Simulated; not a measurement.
System: In.

Space group Im-3m. The cell comes from a database of computed structures, not from a measurement.

```cif
data_structure
_symmetry_space_group_name_H-M 'P 1'
_symmetry_Int_Tables_number 1
_cell_length_a 3.7651
_cell_length_b 3.7651
_cell_length_c 3.7651
_cell_angle_alpha 90.000
_cell_angle_beta 90.000
_cell_angle_gamma 90.000
_cell_volume 53.37
loop_
_atom_site_label
_atom_site_type_symbol
_atom_site_fract_x
_atom_site_fract_y
_atom_site_fract_z
_atom_site_occupancy
In1 In 0.00000 0.00000 0.00000 1
In2 In 0.50000 0.50000 0.50000 1
```

Computed with an electronic-structure code, DFT PBE, scalar-relativistic, plane waves, PAW.

**Which states lie at the band edges, or at the Fermi level if it is a metal?**

The calculation finds no gap at the Fermi level.
The states at the Fermi level: In 5p (70 %) and In 5s (30 %) by Löwdin projection on a minimal orbital set.

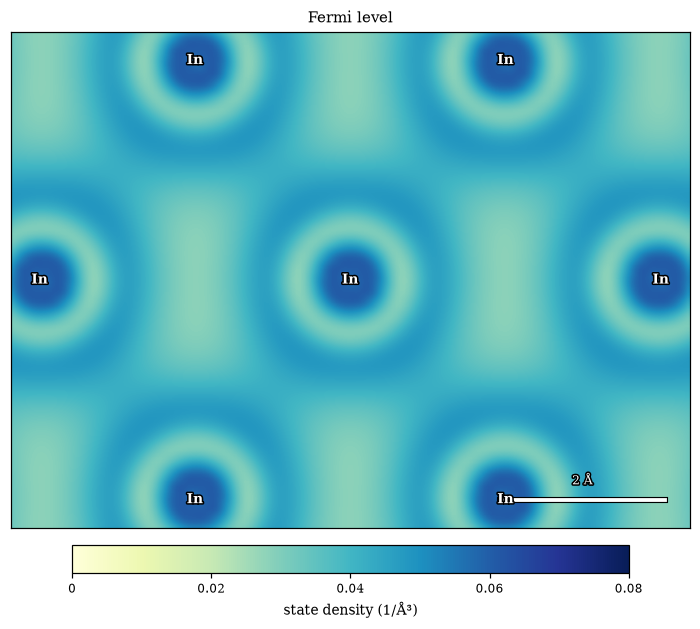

Computed densities of these states (window −0.25 to +0.25 eV about the Fermi level) on the (011̄) plane of the conventional cell.

Core electrons are frozen (PAW), so the fields are smoothed inside the atomic spheres.

The run took 3.1 s on 1 thread of Arm Neoverse N1, on a shared host, peak memory 0.29 GiB.
